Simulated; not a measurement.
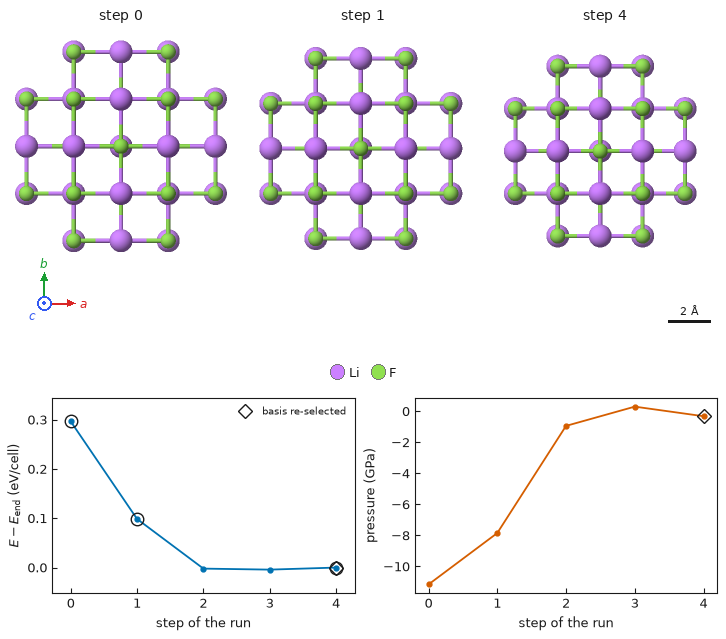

Frames of a relaxation of a crystal of LiF (a generated structure, set up in Fm-3m) (coarse preliminary run), marked on the history of the run. A ball-and-stick model of the conventional cell (4 times the calculation's cell), seen along the c axis. Lengths and directions refer to the drawn axes.

Case: Br → F, Na → Li on all its sites, cell and atoms relaxed.

Method: DFT PBE, scalar-relativistic, plane waves, PAW.

Input file:
```yaml
crystal:
  lattice:
    - [0.0, 2.2667050704, 2.2667050704]
    - [2.2667050704, 0.0, 2.2667050704]
    - [2.2667050704, 2.2667050704, 0.0]
  atoms:
    - { symbol: Li, position: [0.0, 0.0, 0.0] }
    - { symbol: F, position: [0.5, 0.5, 0.5] }
basis:
  ecutwfc: 420
kpoints:
  mp_grid: { grid: [8, 8, 8] }
hamiltonian:
  xc: pbe
scf:
  occupations: { method: gaussian, width: 0.1 }
output:
  forces: true
  stress: true
  eigenvalues: true
relax:
  adjacent_minimum: "off"
  f_tol: 0.05
  max_steps: 60
  cell: { stress_tol: 0.5 }
```

Launched with:
```bash
dft run input.yaml --threads 1 --pin off --max-ram 2560MiB --backend cpu --events-out ev --progress --plain --runs-dir out
```

> What happens along the run?

No atom moves by more than 0.005 Å relative to the cell. The volume changes by −27.4 %, with a = b = c 4.533 → 4.074 Å (−10.1 %). Near-neighbour distances that change, for instance: Li1–F2 2.267 → 2.037 Å. The space group stays Fm-3m (No. 225). Over 3 accepted moves (4 points after the start) the energy falls by 0.296 eV per cell of the calculation. All forces vanish by symmetry, so only the cell relaxes. The pressure goes from −11.16 to −0.32 GPa. The SCF was repeated once at an unchanged geometry on a basis and grid sized afresh for the cell, which shifted the energy by 4.2 meV per cell of the calculation at most. Energy changes below include the shifts from bases selected anew. From step 0 to 1: volume −13.3 %, energy −0.198 eV per cell of the calculation. From step 1 to 4: volume −16.2 %, energy −98.6 meV per cell of the calculation.

| step | E − E(0), meV/atom | pressure, GPa | volume, Å³/atom | note |
| --- | --- | --- | --- | --- |
| 0 | 0.00 | -11.16 | 11.646 |  |
| 1 | -98.94 | -7.84 | 10.093 |  |
| 2 | -149.30 | -0.94 | 8.623 |  |
| 3 | -150.33 | 0.30 | 8.455 |  |
| 4 | -148.25 | -0.32 | 8.455 | same geometry, new basis |

The PBE cell relaxation behind this (2 atoms in its input) took 1.9 s of wall time on one thread of Intel Xeon 6975P-C (Granite Rapids), with a peak memory of 0.3 GiB. The host was shared, so the time is rough. The program was a development build.
